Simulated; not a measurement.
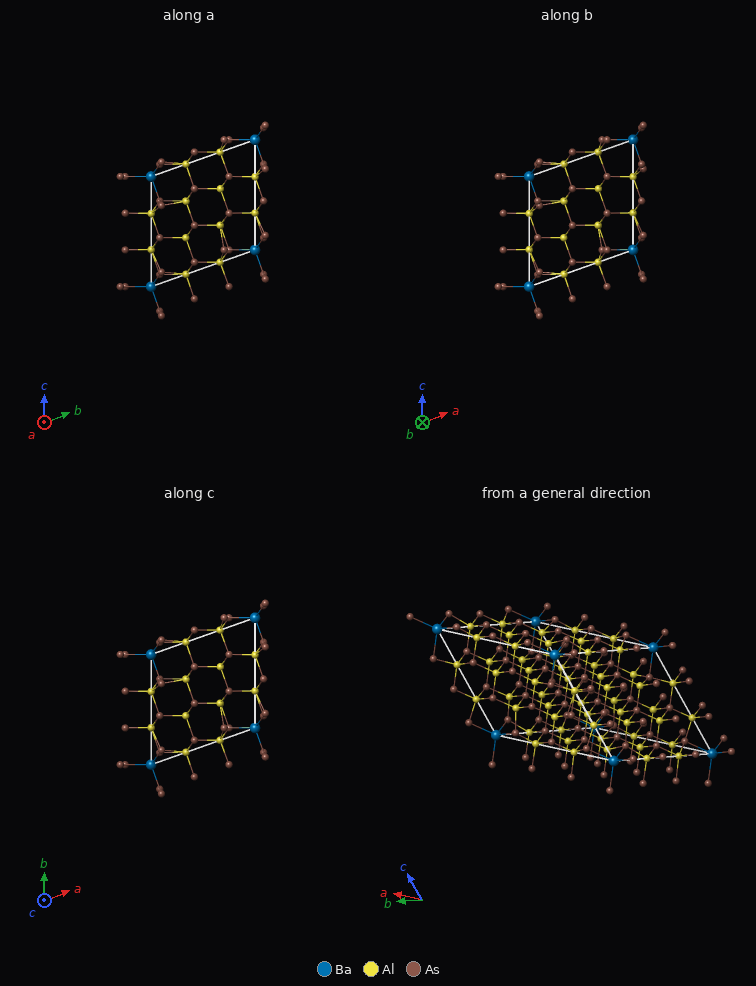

Drawn in the ball-and-stick manner and seen along the a axis, along the b axis, along the c axis and from a general direction. The simulation cell is outlined; an atom on or near a face, edge or corner is repeated at each equivalent position. Some atoms of the next cells are drawn as well.

The box has a = 12.008 Å, b = 12.008 Å, c = 12.008 Å, α = 60.00°, β = 60.00°, γ = 60.00°.

The composition is BaAl₂₆As₂₇.

Question: Lattice type?

Answer: Face-centred cubic.

Question: To which atoms is each Ba bonded?

Answer: Each Ba has four As in a tetrahedral arrangement at about 2.9 Å.

Question: Which atoms are bonded to Al?

Answer: Four As in a distorted tetrahedral arrangement at about 2.4 to 2.5 Å.

Question: What is the topology of the bonding, in broad terms?

Answer: The bonds build a three-dimensional framework.

Source of the structure: a structure as deposited in the Crystallography Open Database, repeated into a supercell with a point defect put in. The atoms were relaxed in a fixed cell with DFT, PBE, plane-wave PAW, scalar-relativistic.

At this level of theory the cell isn't at rest (compressed, at 4 GPa), so its distances can differ from those at equilibrium, the more so the softer the solid.

Time and hardware: a run of the calculation behind this (54 atoms in its input) needed 2 min (wall time) on 4 threads of Arm Neoverse V2, with a peak memory of 5.5 GiB. The command was `dft run input.yaml --threads 4 --pin off --max-ram 8192MiB --backend cpu --events-out ev --progress --plain --runs-dir out`. The host was shared with other jobs. The program was a development build.
